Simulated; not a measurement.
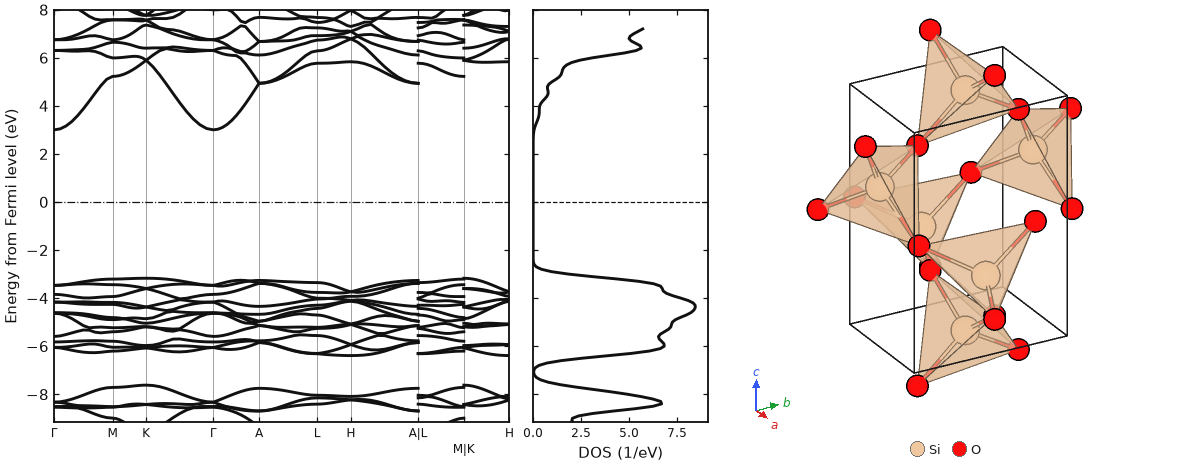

Band structure and density of states, beside the structure. Energies are counted from the Fermi level. The DOS curve is built from the levels of the k mesh with Gaussians 0.55 eV wide, which also blur the band edges; ripples of that width can come from the mesh.

System: SiO₂, space group P3_221, 9 atoms in the cell.

Space group P3_221 (No. 154). a = 4.917 Å, b = 4.917 Å, c = 5.432 Å, α = 90.00°, β = 90.00°, γ = 120.00°
```csv
atom,site,symmetry,x,y,z
Si,3a,.2.,0.4688,0.0000,0.6667
O,6c,1,0.7314,0.1445,0.4522
```

Level of theory: RPBE, built-in PAW, no spin polarisation, no spin-orbit coupling, 6×6×5 k mesh, 420 eV cutoff, Fermi-Dirac smearing of 0.05 eV.

### Is there a gap? Give its size, its kind and where the band edges lie.

The material is gapped. The gap along this path is 6.17 eV and indirect, from the valence-band top at K to the conduction-band bottom at Γ; the smallest direct gap is 6.45 eV, between Γ and A. At M the top valence band lies only 0.04 eV lower.

### How much do the top valence band and the lowest conduction band disperse along the path?

The top valence band spans 0.6 eV and the lowest conduction band 2.9 eV.

### How many bands meet at the valence-band top?

The top valence level at K is a single band, not degenerate (spin aside).

The PAW data sets were made with another functional. LDA, GGA and most meta-GGA functionals understate gaps. The cell is at 9 GPa in this functional.

Time and hardware: the RPBE band structure behind this (9 atoms in its input) took 15 s (wall time) on 4 threads of Arm Neoverse V1, with a peak memory of 0.58 GiB. The command was `dft run input.yaml --threads 4 --pin off --max-ram 11264MiB --backend cpu --events-out ev --progress --plain --runs-dir out`. The host was shared with other jobs. The program was a development build.
